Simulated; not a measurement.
Read the following structure.

```xyz
24
Lattice="7.4700 0.0000 0.0000 0.0000 7.4700 0.0000 0.0000 0.0000 7.4700" Properties=species:S:1:pos:R:3 pbc="T T T"
Yb    3.7350    0.0000    3.7350
Yb    1.8675    1.8675    1.8675
Ir    0.9337    4.6688    0.9337
Ir    0.9337    6.5362    2.8013
Ir    2.8013    6.5362    0.9337
Ir    2.8013    4.6688    2.8013
Yb    3.7350    3.7350    0.0000
Yb    1.8675    5.6025    5.6025
Ir    0.9337    0.9337    4.6688
Ir    0.9337    2.8013    6.5362
Ir    2.8013    2.8013    4.6688
Ir    2.8013    0.9337    6.5362
Yb    0.0000    0.0000    0.0000
Yb    5.6025    1.8675    5.6025
Ir    4.6688    4.6688    4.6688
Ir    4.6688    6.5362    6.5362
Ir    6.5362    6.5362    4.6688
Ir    6.5362    4.6688    6.5362
Yb    0.0000    3.7350    3.7350
Yb    5.6025    5.6025    1.8675
Ir    4.6688    0.9337    0.9337
Ir    4.6688    2.8013    2.8013
Ir    6.5362    2.8013    0.9337
Ir    6.5362    0.9337    2.8013
```

> What crystal do these data define?

This is YbIr2. Space group: Fd-3m (No. 227). Lattice: face-centred cubic. The prototype is cubic Laves phase (C15, MgCu₂ type). Counting shared atoms by their share gives 8 Yb, 16 Ir, or 24 atoms. Yb is linked to twelve Ir and four Yb (3.10 Å to Ir, 3.23 Å to Yb). The coordination shell of Ir holds six Yb and six Ir (3.10 Å to Yb, 2.64 Å to Ir). The bonds build a three-dimensional framework.

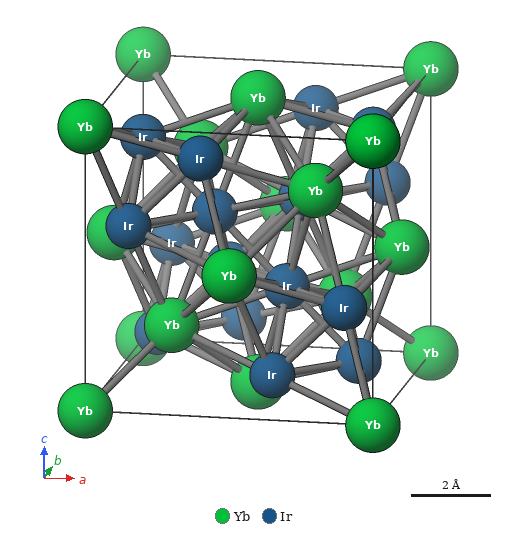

A ball-and-stick rendering, viewed slightly off an axis. The lines enclose the conventional unit cell; boundary atoms appear with their images.

It goes back to a structure as deposited in the Crystallography Open Database. Earlier steps of the study may have refined or changed the cell and positions. It was the input of a calculation with the program.

At this level of theory the cell isn't at rest (compressed, at 8 GPa), so its distances can differ from those at equilibrium, the more so the softer the solid.

Cost: the run behind this (6 atoms in its input) needed 6.9 s (wall time) on 2 threads of Intel Xeon Platinum 8488C (Sapphire Rapids), with a peak memory of 0.56 GiB. Command: `dft run input.yaml --threads 2 --pin off --max-ram 5120MiB --backend cpu --events-out ev --progress --plain --runs-dir out`. The host was shared, and the program was a development build.
